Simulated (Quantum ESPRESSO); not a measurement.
Run report: MnNi3, projected density-of-states run (part 2 of 2)

Continued. System: MnNi3 (Pm-3m, 4 atoms in the cell). Method: Kohn-Sham DFT of a periodic cell, PBEsol, GBRV 1.5 PBEsol, spin-polarised (Quantum ESPRESSO 7.5); cutoff 612.26 eV, 3×3×3 k-mesh, fermi-dirac of 0.05 eV, collinear spins. The structure derives from an entry of the Crystallography Open Database.

Geometry of the input (Å; fractional positions):
```
3.5930  0.0000  0.0000
0.0000  3.5930  0.0000
0.0000  0.0000  3.5930
Ni 0.5000  0.5000  0.0000
Ni 0.5000  0.0000  0.5000
Ni 0.0000  0.5000  0.5000
Mn 0.0000  0.0000  0.0000
```

Log, continued
```
     total energy              =   -1240.37255245 Ry
     estimated scf accuracy    <       0.00006291 Ry

     total magnetization       =    -4.74 Bohr mag/cell
     absolute magnetization    =     5.20 Bohr mag/cell

     iteration # 18     ecut=    45.00 Ry     beta= 0.30
     Davidson diagonalization with overlap
     ethr =  7.78E-08,  avg # of iterations =  1.2

     total energy              =   -1240.37256227 Ry
     estimated scf accuracy    <       0.00000140 Ry

     total magnetization       =    -4.75 Bohr mag/cell
     absolute magnetization    =     5.22 Bohr mag/cell

     iteration # 19     ecut=    45.00 Ry     beta= 0.30
     Davidson diagonalization with overlap
     ethr =  2.03E-09,  avg # of iterations =  1.8

     total energy              =   -1240.37256282 Ry
     estimated scf accuracy    <       0.00000087 Ry

     total magnetization       =    -4.75 Bohr mag/cell
     absolute magnetization    =     5.22 Bohr mag/cell

     iteration # 20     ecut=    45.00 Ry     beta= 0.30
     Davidson diagonalization with overlap
     ethr =  1.26E-09,  avg # of iterations =  1.3

     total energy              =   -1240.37256298 Ry
     estimated scf accuracy    <       0.00000017 Ry

     total magnetization       =    -4.75 Bohr mag/cell
     absolute magnetization    =     5.22 Bohr mag/cell

     iteration # 21     ecut=    45.00 Ry     beta= 0.30
     Davidson diagonalization with overlap
     ethr =  2.53E-10,  avg # of iterations =  1.0

     total energy              =   -1240.37256303 Ry
     estimated scf accuracy    <       0.00000008 Ry

     total magnetization       =    -4.75 Bohr mag/cell
     absolute magnetization    =     5.22 Bohr mag/cell

     iteration # 22     ecut=    45.00 Ry     beta= 0.30
     Davidson diagonalization with overlap
     ethr =  1.23E-10,  avg # of iterations =  1.0

     total energy              =   -1240.37256304 Ry
     estimated scf accuracy    <       0.00000001 Ry

     total magnetization       =    -4.75 Bohr mag/cell
     absolute magnetization    =     5.22 Bohr mag/cell

     iteration # 23     ecut=    45.00 Ry     beta= 0.30
     Davidson diagonalization with overlap
     ethr =  1.61E-11,  avg # of iterations =  1.3

     total energy              =   -1240.37256304 Ry
     estimated scf accuracy    <          2.9E-09 Ry

     total magnetization       =    -4.75 Bohr mag/cell
     absolute magnetization    =     5.22 Bohr mag/cell

     iteration # 24     ecut=    45.00 Ry     beta= 0.30
     Davidson diagonalization with overlap
     ethr =  4.20E-12,  avg # of iterations =  1.6

     total energy              =   -1240.37256304 Ry
     estimated scf accuracy    <          8.8E-10 Ry

     total magnetization       =    -4.75 Bohr mag/cell
     absolute magnetization    =     5.22 Bohr mag/cell

     iteration # 25     ecut=    45.00 Ry     beta= 0.30
     Davidson diagonalization with overlap
     ethr =  1.27E-12,  avg # of iterations =  1.2

     Magnetic moment per site  (integrated on atomic sphere of radius R)
     atom   1 (R=0.292)  charge= 16.8016  magn= -0.5788
     atom   2 (R=0.292)  charge= 16.8016  magn= -0.5788
     atom   3 (R=0.292)  charge= 16.8016  magn= -0.5788
     atom   4 (R=0.292)  charge= 13.3414  magn= -3.0724

     End of self-consistent calculation

 ------ SPIN UP ------------

          k = 0.0000 0.0000 0.0000 (  1575 PWs)   bands (ev):

   -85.5606 -85.5345 -85.5345 -59.9686 -46.1710 -46.1710 -46.1710 -46.1274
   -46.1274 -46.1274 -46.0016 -46.0015 -46.0015 -28.9078 -28.9077 -28.9077
     8.2741  13.0006  13.0044  13.0044  13.6632  13.6632  13.6632  15.5105
    15.5105  15.5105  16.4905  16.4905  16.9778  17.2544  17.2544  17.2544
    18.7053  18.7053  19.1770  19.1770  19.1770  19.3427  19.3427  19.3427
    26.5880  26.5880  26.8463  30.5186  30.5186  30.5186  31.9582  31.9582
    31.9582

          k = 0.0000 0.0000 0.3333 (  1594 PWs)   bands (ev):

   -85.5551 -85.5400 -85.5345 -59.9685 -46.1578 -46.1578 -46.1533 -46.1325
   -46.1325 -46.1282 -46.0207 -46.0095 -46.0095 -28.9153 -28.9082 -28.9082
     9.6324  12.4937  13.5579  13.7260  14.0804  14.1229  14.1229  15.0529
    15.4794  15.4794  15.9660  16.0263  16.0263  16.2018  16.4261  16.6215
    17.2552  17.8916  17.8916  18.3845  18.7088  19.1336  22.7113  22.7113
    26.7613  26.7850  27.3428  27.3428  28.2877  29.5314  32.3001  33.3664
    33.3664

          k = 0.0000 0.3333 0.3333 (  1602 PWs)   bands (ev):

   -85.5505 -85.5410 -85.5380 -59.9683 -46.1777 -46.1463 -46.1417 -46.1413
   -46.1340 -46.0983 -46.0599 -46.0194 -45.9854 -28.9148 -28.9140 -28.9086
    10.8578  13.2725  13.4227  14.0997  14.1982  14.2902  14.5152  14.8010
    14.8949  15.2805  15.3814  15.7410  15.9565  15.9894  16.2195  16.5772
    16.6882  18.0712  18.1138  18.1567  18.3327  19.0131  20.1744  22.3787
    24.7794  27.4292  29.0362  29.0534  29.4701  30.4916  33.0065  33.1008
    33.5692

          k = 0.3333 0.3333 0.3333 (  1580 PWs)   bands (ev):

   -85.5475 -85.5409 -85.5409 -59.9680 -46.1810 -46.1755 -46.1755 -46.1021
   -46.1008 -46.1008 -46.0960 -45.9875 -45.9875 -28.9142 -28.9129 -28.9129
    11.7424  13.2991  13.2991  13.3604  14.6521  14.8213  14.8213  15.0802
    15.2645  15.2645  15.6129  15.6499  15.6499  16.0314  16.0314  16.2906
    17.0713  17.8751  17.8751  18.2854  18.2854  19.8544  19.8544  19.9818
    24.2571  24.2571  24.5924  27.7448  33.8435  33.8436  34.4943  35.8261
    37.1317

          k = 0.0000 0.3333 0.0000 (  1594 PWs)   bands (ev):

   -85.5551 -85.5400 -85.5344 -59.9685 -46.1578 -46.1578 -46.1532 -46.1325
   -46.1325 -46.1282 -46.0207 -46.0095 -46.0095 -28.9153 -28.9082 -28.9082
     9.6324  12.4937  13.5578  13.7260  14.0804  14.1229  14.1229  15.0529
    15.4794  15.4794  15.9660  16.0263  16.0263  16.2018  16.4261  16.6215
    17.2552  17.8916  17.8916  18.3845  18.7088  19.1336  22.7113  22.7113
    26.7613  26.7849  27.3428  27.3428  28.2877  29.5314  32.3001  33.3664
    33.3664

          k = 0.3333 0.0000 0.3333 (  1602 PWs)   bands (ev):

   -85.5505 -85.5410 -85.5380 -59.9683 -46.1777 -46.1463 -46.1417 -46.1413
   -46.1340 -46.0983 -46.0599 -46.0194 -45.9854 -28.9148 -28.9140 -28.9086
    10.8578  13.2725  13.4227  14.0997  14.1982  14.2902  14.5152  14.8010
    14.8949  15.2805  15.3814  15.7410  15.9565  15.9894  16.2195  16.5772
    16.6882  18.0712  18.1138  18.1567  18.3327  19.0131  20.1744  22.3787
    24.7794  27.4292  29.0362  29.0534  29.4701  30.4916  33.0065  33.1008
    33.5701

 ------ SPIN DOWN ----------

          k = 0.0000 0.0000 0.0000 (  1575 PWs)   bands (ev):

   -86.3987 -86.3735 -86.3734 -63.5196 -46.9678 -46.9678 -46.9678 -46.9100
   -46.9100 -46.9100 -46.8437 -46.8437 -46.8437 -32.3690 -32.3690 -32.3690
     8.1480  12.0866  12.0866  12.6325  12.8127  12.8128  12.8128  14.6106
    14.6106  14.6106  15.6930  15.6930  16.1998  16.3929  16.3930  16.3930
    16.5433  16.5433  16.8852  16.8852  16.8852  19.2101  19.2101  19.2101
    25.7060  25.7060  26.2135  30.5074  30.5074  30.5074  31.4880  31.4880
    31.4880

          k = 0.0000 0.0000 0.3333 (  1594 PWs)   bands (ev):

   -86.3934 -86.3788 -86.3734 -63.5195 -46.9529 -46.9529 -46.9425 -46.9151
   -46.9151 -46.9108 -46.8703 -46.8533 -46.8533 -32.3749 -32.3694 -32.3694
     9.4990  12.0233  12.6845  13.1121  13.2305  13.3136  13.3136  14.1334
    14.8426  14.8427  15.0064  15.0065  15.2706  15.7390  15.7537  15.8662
    16.0103  16.0103  16.0421  16.2645  16.3937  16.8815  22.1343  22.1343
    26.0908  26.2820  26.8881  26.8881  27.9291  28.8980  31.8793  33.0530
    33.0530

          k = 0.0000 0.3333 0.3333 (  1602 PWs)   bands (ev):

   -86.3889 -86.3797 -86.3768 -63.5193 -46.9617 -46.9368 -46.9361 -46.9262
   -46.9163 -46.8998 -46.8829 -46.8681 -46.8406 -32.3745 -32.3738 -32.3698
    10.6967  12.7977  12.8486  13.3679  13.5082  13.5305  13.6363  14.0484
    14.2431  14.2882  14.4420  14.7420  15.1493  15.2946  15.5149  15.7612
    15.8076  15.8696  16.0747  16.2398  16.3082  17.9402  18.4348  21.5516
    24.1801  26.9715  28.4969  28.6081  29.2257  29.8937  32.4850  32.8097
    33.1699

          k = 0.3333 0.3333 0.3333 (  1580 PWs)   bands (ev):

   -86.3860 -86.3797 -86.3797 -63.5191 -46.9730 -46.9564 -46.9563 -46.9441
   -46.8869 -46.8869 -46.8798 -46.8436 -46.8435 -32.3740 -32.3729 -32.3729
    11.4323  12.5459  12.5459  12.8820  13.9848  13.9848  14.2422  14.5903
    14.6728  14.6728  14.7114  14.7305  14.7305  14.9056  15.0340  15.0340
    16.0769  16.0769  16.2457  16.5793  16.5793  18.5310  18.5310  18.7749
    23.4539  23.4539  23.8363  27.1021  33.5860  33.5860  34.1711  35.7113
    36.6789

          k = 0.0000 0.3333 0.0000 (  1594 PWs)   bands (ev):

   -86.3934 -86.3788 -86.3735 -63.5195 -46.9530 -46.9530 -46.9424 -46.9151
   -46.9151 -46.9108 -46.8703 -46.8533 -46.8533 -32.3749 -32.3694 -32.3694
     9.4990  12.0233  12.6846  13.1121  13.2305  13.3136  13.3136  14.1334
    14.8427  14.8427  15.0065  15.0065  15.2706  15.7390  15.7537  15.8662
    16.0103  16.0103  16.0421  16.2645  16.3937  16.8815  22.1343  22.1343
    26.0908  26.2820  26.8881  26.8881  27.9291  28.8980  31.8793  33.0530
    33.0530

          k = 0.3333 0.0000 0.3333 (  1602 PWs)   bands (ev):

   -86.3889 -86.3797 -86.3768 -63.5193 -46.9617 -46.9368 -46.9361 -46.9261
   -46.9163 -46.8997 -46.8829 -46.8681 -46.8406 -32.3745 -32.3738 -32.3698
    10.6967  12.7977  12.8486  13.3679  13.5082  13.5306  13.6363  14.0484
    14.2431  14.2882  14.4420  14.7420  15.1493  15.2946  15.5149  15.7612
    15.8076  15.8696  16.0747  16.2398  16.3082  17.9401  18.4348  21.5516
    24.1801  26.9715  28.4970  28.6081  29.2257  29.8937  32.4850  32.8097
    33.1699

     the Fermi energy is    16.7321 ev

!    total energy              =   -1240.37256304 Ry
     estimated scf accuracy    <          2.6E-10 Ry
     smearing contrib. (-TS)   =      -0.00226286 Ry
     internal energy E=F+TS    =   -1240.37030018 Ry

     The total energy is F=E-TS. E is the sum of the following terms:
     one-electron contribution =    -686.41135939 Ry
     hartree contribution      =     383.84834070 Ry
     xc contribution           =    -131.83904494 Ry
     ewald contribution        =    -805.96823655 Ry

     total magnetization       =    -4.75 Bohr mag/cell
     absolute magnetization    =     5.22 Bohr mag/cell

     convergence has been achieved in  25 iterations

     Forces acting on atoms (cartesian axes, Ry/au):

     atom    1 type  1   force =     0.00000000    0.00000000    0.00000000
     atom    2 type  2   force =     0.00000000    0.00000000    0.00000000
     atom    3 type  1   force =     0.00000000    0.00000000    0.00000000
     atom    4 type  3   force =     0.00000000    0.00000000    0.00000000

     Total force =     0.000000     Total SCF correction =     0.000000

     Computing stress (Cartesian axis) and pressure

          total   stress  (Ry/bohr**3)                   (kbar)     P=     -145.32
  -0.00098789   0.00000000   0.00000000         -145.32        0.00        0.00
   0.00000000  -0.00098790   0.00000000            0.00     -145.32        0.00
   0.00000000   0.00000000  -0.00098789            0.00        0.00     -145.32

=------------------------------------------------------------------------------=
   JOB DONE.
=------------------------------------------------------------------------------=
```

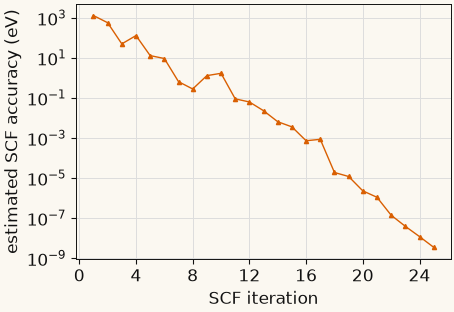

**Figure 1.** Convergence of the self-consistent field: estimated SCF accuracy against the iteration. The field takes 25 iterations in all.

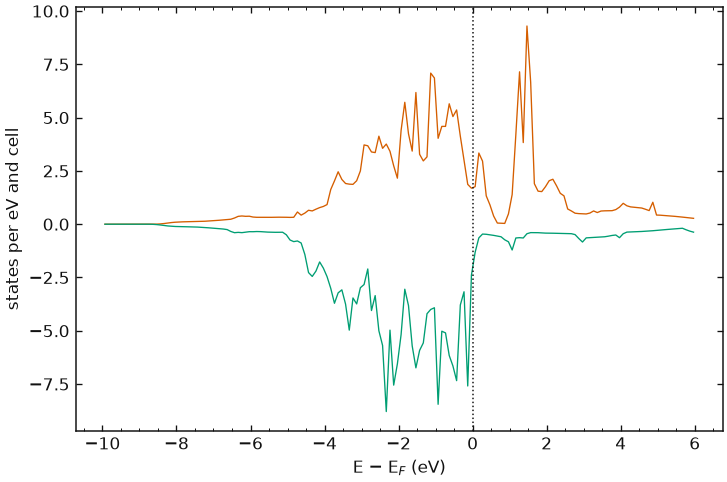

**Figure 2.** Density of states from the levels on the mesh of the run, whose fine structure reflects that mesh, with energies from the Fermi level of the run (spin down drawn downwards). At the top of the window the curve may fall because the computed bands end.

Results in brief

| quantity | value |
| --- | --- |
| outcome | converged |
| space group (tolerance 0.01 Å) | Pm-3m (221) |
| electrons treated | 69 |
| free energy | −16876.1285 eV |
| Fermi energy | 16.732 eV |
| gap on the k-point mesh | none (metallic) |
| net moment of the cell | −4.75 μB |
| integrated absolute moment | 5.22 μB |
| pressure | −14.53 GPa |
| largest force (length of the vector) | under 0.001 eV/Å |
| hardware | 2 threads of Arm Neoverse V2, 24 GiB of memory available, shared host |
| wall time | 53 s (CPU time 1.7 min) |
| peak memory | 0.26 GiB |

Notes on the run: negative rho. Points of doubt noted for this run: coarse mesh. The k-point mesh may be coarse for a cell of this size, so the results may not be converged.
